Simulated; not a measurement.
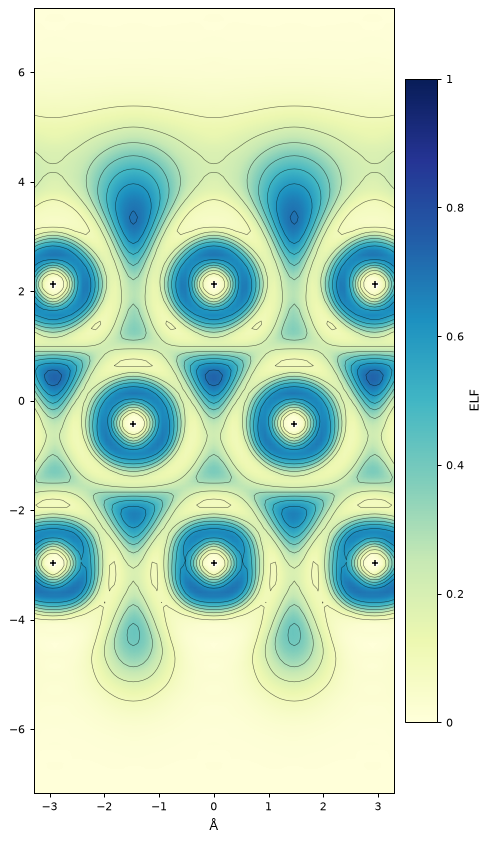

The electron localisation function on a plane through atoms (crosses mark nuclei in the plane).

Theory: DFT PBE, scalar-relativistic, plane waves, PAW.

Candidates:
A. Ti (slab), a = 2.94 Å, b = 4.65 Å, c = 20.94 Å, α = 90.00°, β = 90.00°, γ = 90.00°. Not relaxed (largest force component 0.4 eV/Å); computed without spin polarisation.
B. Al, a = 4.12 Å, b = 4.12 Å, c = 4.12 Å, α = 90.00°, β = 90.00°, γ = 90.00°. Space group Fm-3m; changed on purpose from its base cell (volume × 1.06); computed pressure about −4 GPa in this cell; computed without spin polarisation.
C. AgTe4Au, a = 8.81 Å, b = 4.14 Å, c = 10.13 Å, α = 90.00°, β = 125.22°, γ = 90.00°. Space group P2/m; computed pressure about 5 GPa in this cell.

Which system is this?

Answer. Candidate A: Ti on the (010) plane of the calculation cell, a cut from vacuum to vacuum, which holds Ti. Ti–Ti (2.94 Å): the ELF is about 0.30 at the midpoint: no shared electron pair shows on this line.

Wall times: PBE single point (2 runs), 1.6 to 41 s each on one thread; PBE cell relaxation (12 atoms), 29 s on 8 threads. They ran on various Intel Xeon processors. This isn't a like-for-like benchmark. The hosts were shared, so the times are rough. The program was a development build.
